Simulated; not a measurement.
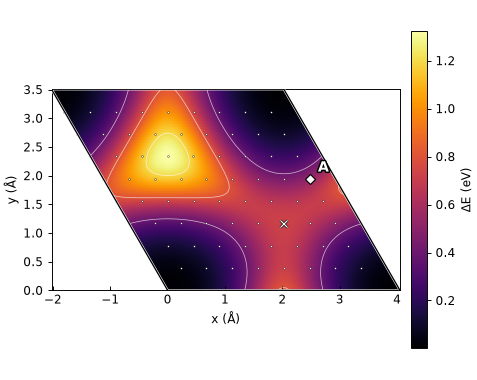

Cl on a GaAs(001) slab cut from the P6_3mc phase, its upper half relaxed before the scan (8 atoms of substrate and one adsorbate in a 1 × 1 cell). 
- Cl is moved over the surface cell; relaxed at each place: the height of the adsorbate's atoms; substrate rigid; the origin of the map has the adsorbate above Ga8.
- Places are given modulo a cell vector. The map is drawn in real space over the plane of the surface.
- The grid has 9 × 9 points; 18 points were computed and 62 follow by symmetry. At 1 point there is no value.
- All energies are given in eV relative to the lowest grid point.
- With one adsorbate in each 1 × 1 cell, its nearest image is 4.0 Å away, so neighbouring adsorbates interact.
- All numbers below come from DFT PBE, scalar-relativistic, plane waves, PAW. Settings: cutoff 420 eV, k-mesh 9×9×1, gaussian smearing 0.05 eV, spin-polarised.

The picture shows a smooth colour map with a few white contour lines, crosses at grid points without a value, dots at the grid points, the outline of one cell of the plane, the point A. Between grid points the surface is interpolated.

Is A at rest? If not, where is it pushed?

Answer. A, at (8/9, 5/9) of the cell vectors, is not a stationary point. The computed force is 0.66 eV/Å in the plane, pointing up and left in the picture (components −0.35 and 0.57 eV/Å).

PAW datasets: the set soft_1.

Run time: a run of the calculation behind this (9 atoms in its input) took 83 min (wall time) on 4 threads of Arm Neoverse V2. Command: `dft run input.yaml --threads 4 --pin off --max-ram 12288MiB --backend cpu --events-out ev --progress --plain --runs-dir out`. The host was shared with other jobs. The program was a development build.
